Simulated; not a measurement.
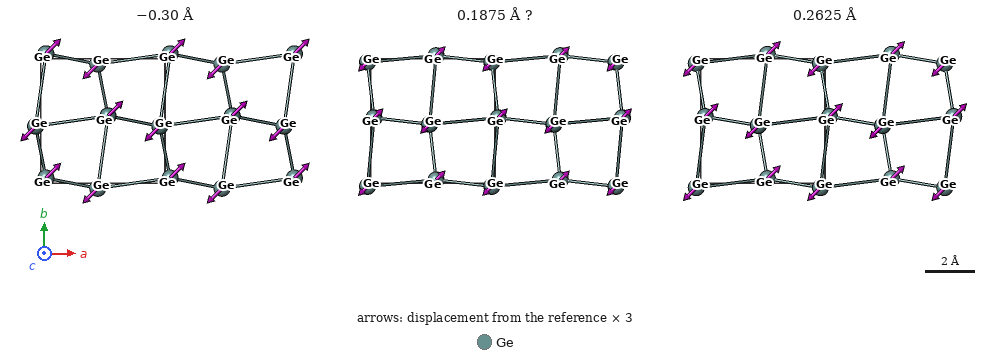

Solid Ge (I4_1/amd): a normal mode at the zone centre (one arbitrary combination within a set of 2 degenerate modes) is frozen in with the cell fixed, the amplitude being the largest displacement of an atom. A ball-and-stick model of the conventional cell (2 times the calculation's cell), repeated 2 × 1 × 2 with one cell outlined, seen along the c axis. Purple arrows: displacements from the reference. Lengths and directions refer to the drawn axes.

Method: DFT PBEsol, scalar-relativistic, plane waves, PAW. (plane-wave cutoff 420 eV; k-point mesh 24 × 24 × 24; occupations gaussian; smearing width 0.15 eV; no spin polarisation). Energies (free energies at the smearing named) are counted from the relaxed crystal.

```tsv
largest displacement (Å)	ΔE (meV/cell)
−0.3000	834
−0.1500	190
0.0000	0
0.0750	46
0.1875	?
0.2250	450
0.2625	627
```

**Estimate the missing energy from the other rows, and compare with the calculation.**

A straight line between the two neighbours gives 349 meV/cell. A cubic through the four nearest rows (0.0000, 0.0750, 0.2250, 0.2625) gives, with Lagrange weights, (−0.0714)(0) + (0.2500)(46) + (1.2500)(450) + (−0.4286)(627) = 305 meV/cell. The calculation gives 305 meV/cell, so the cubic is right to the digits shown and the straight line 44 meV/cell too high, as the curve bends upwards here.

The whole profile:

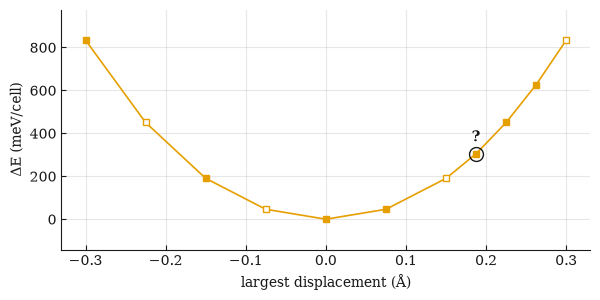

Wall-clock times, where recorded: PBEsol single point (7 runs, 2 atoms), 19 to 77 s each; PBEsol phonon run, 3.2 min. They ran on 2 threads of Intel Xeon Platinum 8488C (Sapphire Rapids). Launch command: `dft run input.yaml --threads 2 --pin off --max-ram 5120MiB --backend cpu --events-out ev --progress --plain --runs-dir out`. This isn't a like-for-like benchmark. The hosts were shared, so the times are rough. The program was a development build.
